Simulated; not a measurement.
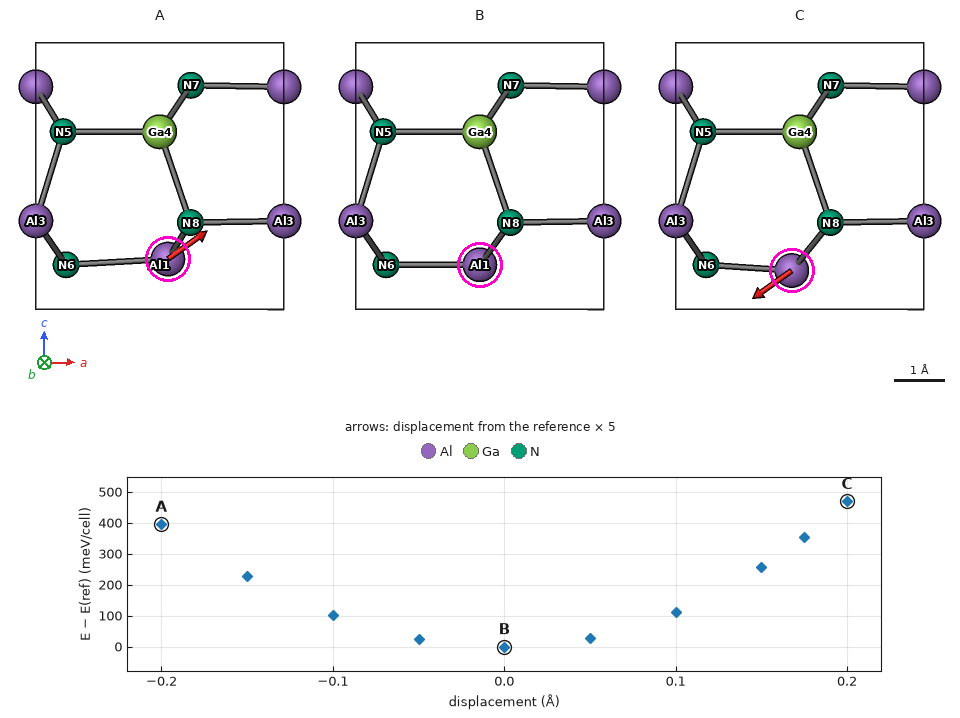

A scan of solid Al3GaN4 (Pm): an Al atom (one in each cell of 8 atoms) is moved towards the nearest copy of atom 2 (Al) at 3.092 Å, all else fixed. The lettered frames are marked on the plot. A ball-and-stick model of the cell of the calculation, seen along the b axis. The ringed atoms are those of the scanned coordinate. Red arrows: displacements from the reference.

The calculation used an electronic-structure code, DFT r2SCAN, scalar-relativistic, plane waves, PAW. Settings: plane-wave cutoff 500 eV; k-point mesh 6 × 8 × 4; occupations gaussian; smearing width 0.05 eV; no spin polarisation. Energies (free energies at the smearing named) are counted from the relaxed crystal.

> Read off the main features of the energy profile.

Of the computed points the lowest is at the displacement 0.00 Å, 0 meV/cell. The end points stand at 396 meV/cell (−0.20 Å) and 469 meV/cell (0.20 Å). A fit over the points gives a curvature at zero of about 22 eV/Å². The well is lopsided: at ±0.200 Å the energy is 1.2 times higher on the positive side. At the highest point the shortest interatomic distance is 1.74 Å, against 1.88 Å in the reference. The distortion keeps the space group Pm.

Run times: 10 of the runs behind this (r2SCAN single point; inputs of 8 atoms) took 6.1 to 16 s of wall time each (median 6.4 s), on 2 threads of AMD EPYC 9R45 (Zen 5) or Arm Neoverse V2. Launch command: `dft run input.yaml --threads 2 --pin off --max-ram 5120MiB --backend cpu --events-out ev --progress --plain --runs-dir out`. The hosts were shared, so the times are rough. The program was a development build.
